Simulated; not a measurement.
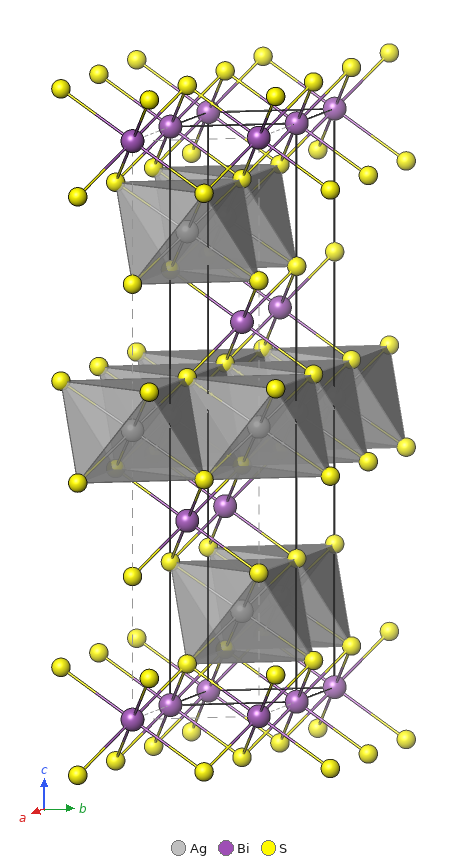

A polyhedral rendering, viewed slightly off an axis. Shown are 2×1×1 repeats of the conventional unit cell, one of them outlined in solid lines. A few atoms beyond the faces are included.

AgBiS2, space group R-3m (No. 166), a = 4.25 Å, b = 4.25 Å, c = 19.11 Å, α = 90.00°, β = 90.00°, γ = 120.00°.

Method used: DFT LDA, scalar-relativistic, plane waves, PAW. It ran with E_cut = 420 eV, k-points about 0.14 Å⁻¹ apart, Gaussian smearing of 0.05 eV, no spin polarisation.

**What does the calculation say: metal or gapped?**

A semiconductor at this level, with a gap of 0.26 eV on the k-mesh (the true edges may lie between mesh points, so the gap can be somewhat smaller).

**Under what pressure is the structure?**

The computed pressure is -10.5 GPa (stretched: it would shrink). The stress isn't hydrostatic: its largest component is 11.4 GPa in size.

Starting structure: a structure listed in the Materials Project. The cell was then strained or its atoms displaced on purpose. It went into a calculation with the program.

At this level of theory the cell isn't at rest (stretched, at -11 GPa), so its distances can differ from those at equilibrium, the more so the softer the solid.

The LDA single point behind this (4 atoms in its input) took 13 s (wall time) on one thread (processor not recorded). Command: `dft run input.yaml --threads 1 --pin off --max-ram 1228MiB --backend cpu --events-out ev --progress --plain --runs-dir out`. The program was a development build.
